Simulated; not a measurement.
# Energy of AlNi along a shift of atoms along one path

System: AlNi (Pmm2, 2 atoms in the cell).
Method: DFT PBEsol, scalar-relativistic, plane waves, PAW, no spin polarisation.

The 6 runs differ only in the geometry, by a shift of atoms along one path in a fixed cell. The shift s is measured from run 4: Al1 moves along the Cartesian direction (0.71, 0.71, 0.00), and Ni2 with it in fixed proportion. The structure derives from a Materials Project entry.

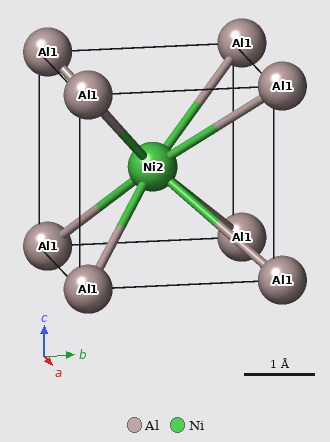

Figure 1. The structure of run 4 (ball-and-stick view of the cell of the calculation, seen slightly off an axis; atoms are numbered from 1 in the order of the input). An atom can appear more than once, as a periodic image.

### Input of run 4
```yaml
crystal:
  lattice:
    - [2.0213280871, -2.0213497883, 0.0]
    - [2.0213280871, 2.0213497883, 0.0]
    - [0.0, 0.0, 2.8694088109]
  atoms:
    - { symbol: Al, position: [0.0, 0.0437276233, 0.0] }
    - { symbol: Ni, position: [0.5, 0.4798982756, 0.5] }
basis:
  ecutwfc: 420
kpoints:
  mp_grid: { grid: [20, 20, 20] }
hamiltonian:
  xc: pbesol
scf:
  occupations: { method: gaussian, width: 0.15 }
output:
  forces: true
  stress: true
  eigenvalues: true
```

Command:
```bash
dft run input.yaml --threads 2 --pin off --max-ram 5120MiB --backend cpu --events-out ev --progress --plain --runs-dir out
```

Run 5 differs from it as follows:
```diff
-    - { symbol: Al, position: [0.0, 0.0437276233, 0.0] }
-    - { symbol: Ni, position: [0.5, 0.4798982756, 0.5] }
+    - { symbol: Al, position: [0.0, 0.052473148, 0.0] }
+    - { symbol: Ni, position: [0.5, 0.4758779307, 0.5] }
```

### Results, with one run withheld

| run | shift s of Al1 (Å) | free energy per atom, from the lowest run given (meV) | pressure (GPa) | force along the path (eV/Å) |
| --- | --- | --- | --- | --- |
| 1 | −0.3250 | 130.09 | 5.81 | 2.638 |
| 2 | −0.1000 | 0.00 | 0.11 | −0.331 |
| 3 | −0.0500 | 16.53 | 0.85 | −0.992 |
| 4 | 0.0000 | 49.58 | 2.31 | −1.653 |
| 5 | 0.0250 | ? | ? | ? |
| 6 | 0.0500 | 99.15 | 4.48 | −2.311 |

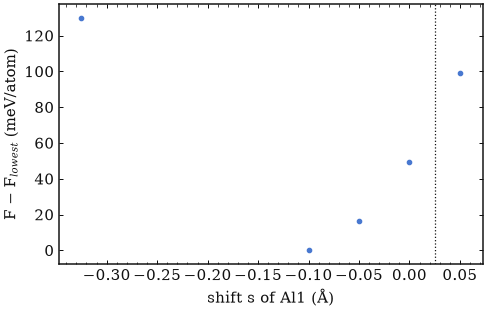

Figure 2. Free energy per atom of the runs given; the dotted line marks run 5.

What should run 5 give?

A cubic polynomial in the coordinate, fitted to the 5 runs given, misses them by under 0.01 meV per atom. With x = s + 0.0850, it reads F = 3.2243 + 264.51 x + 3304.3 x² − 1.5501 x³ (meV per atom). At run 5 it gives 72.30 meV per atom, and the run itself gives 72.31. The slope of the fit gives a force −dF/ds of −1.983 eV/Å along the path (summed over the atoms that move), and the printed forces give −1.983 eV/Å. The fit has its minimum at s = −0.1250 Å.

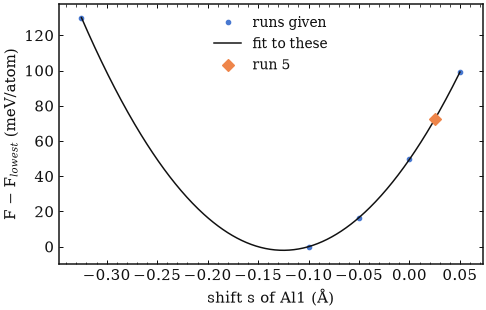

Figure 3. The fit and the withheld run.

### Output, shortened to warnings, some set-up lines, iterations and results (run 5)
```
Warning: 2 symmetry operations that the atoms keep within the bar at which the run's group was sought (crystal.symmetry.tolerance 1.0e-5, or twice it) were not taken beside the 2 unitary ones that the detection took (of a slab, those that keep its plane). If the more symmetric cell is meant, write the vectors of crystal.lattice to more decimals, or, with the positions in fractional coordinates, …
Basis set: ecut = 420 eV, 461 PW (Γ), exchange–correlation on 40×40×40 points (8 copies of the dense FFT grid, shifted against one another)
Symmetry: 2 space group operations
k-points: 2222 of 8000 (time reversal used)
Initial density: superposition of atomic densities (neutral atoms: chi_scale 0, normalization atom), corrected by the library's trained network
[...]
SCF iter   1: F=—  HF=-6330.725269 eV  |F-HF|=—  |Δ(HF+E_count)|=         —  Δρ=1.84e-2  dr2=4.60e-2  ethr=1.77e-3  ⟨swp⟩=4.4  Hψ=149047  notcnv=0
SCF iter   2: F=—  HF=-6330.719597 eV  |F-HF|=—  |Δ(HF+E_count)|=   5.67e-3  Δρ=6.24e-3  dr2=6.03e-3  ethr=2.19e-4  ⟨swp⟩=1.7  Hψ=53545  notcnv=0  defer=83
SCF iter   3: F=—  HF=-6330.718904 eV  |F-HF|=—  |Δ(HF+E_count)|=   6.93e-4  Δρ=9.71e-4  dr2=1.57e-4  ethr=2.87e-5  ⟨swp⟩=1.0  Hψ=32817  notcnv=0  defer=83
SCF iter   4: F=—  HF=-6330.718883 eV  |F-HF|=—  |Δ(HF+E_count)|=   2.08e-5  Δρ=7.00e-5  dr2=3.95e-7  ethr=7.46e-7  ⟨swp⟩=1.3  Hψ=36284  notcnv=0  defer=83
SCF iter   5: F=—  HF=-6330.718880 eV  |F-HF|=—  |Δ(HF+E_count)|=   2.83e-6  Δρ=2.47e-5  dr2=8.65e-8  ethr=1.88e-9  ⟨swp⟩=2.0  Hψ=54881  notcnv=0  defer=83
SCF iter   6: F=-6330.718880 eV  HF=-6330.718880 eV  |F-HF|=3.57e-10  |Δ(HF+E_count)|=   1.06e-8  Δρ=1.64e-6  dr2=4.53e-10  ethr=4.12e-10  ⟨swp⟩=3.8  Hψ=124162  notcnv=0
SCF 1 converged in 6 iterations: F = -6330.718880 eV  dr2 = 4.53e-10
SCF converged after 6 iterations
Free energy (F): -6330.718880 eV
Harris-Foulkes:  -6330.718880 eV  (|F-HF|=3.57e-10)
Internal energy: -6330.709285 eV  (E = F + TS)
E sigma→0 (E₀):  -6330.714083 eV
Entropy (-TS):   -0.009595 eV (-4.798 meV/atom)
Fermi energy:    14.170285 eV
--- Per-component energies (eV) ---
  E_band       = -332.268259
  E_kinetic    = 312.654197
  E_local      = -4425.061543  (includes V_loc(G=0)·N_el)
  E_nonlocal   = 648.991312
  E_hartree    = 1902.778130
  E_xc         = -126.040111
  E_vxc        = -141.304335  (∫ρ·V_xc dr)
  E_paw        = -2052.967196  (= ΣΔE_a)
  E_vpaw       = -533.105498  (= ΣTr[D̂ρ^β])
  E_aug_tail   = 0.000393  (compensation charges beyond the density's cutoff)
  E_ewald      = -2591.280894
  E_core_change = 0.216428  (= ΣΔE_core)
  E_smearing   = -0.009595  (= −TS)
  E_closure    = 0.000000  (closes the sum)
  Σ components = -6330.718880   (vs F -6330.718880, Δ=0.00e0)
--- Forces (eV/Å), atoms counted from 1 ---
  atom   1  Al    -0.96048139    -0.96039861     0.00000000
  atom   2  Ni     0.96048122     0.96039846     0.00000000
  max |Σ_I F_I| component: 1.68e-7 eV/Å
--- Stress (GPa, compression-positive) ---
        2.948178      -1.326017       0.000000
       -1.326017       2.945556       0.000000
        0.000000       0.000000       4.032524
  P = ⅓ Tr σ = 3.3088 GPa (33.088 kbar)
```

Warnings of the run: near-symmetries of the structure were not used. The run has no spin polarisation, so a magnetic state may lie lower.

Cost: 6 timed runs behind this (PBEsol single point; inputs of 2 atoms) needed 24 to 34 s of wall time each (median 24 s), on 2 threads of Arm Neoverse V2. The hosts were shared with other jobs. The program was a development build.
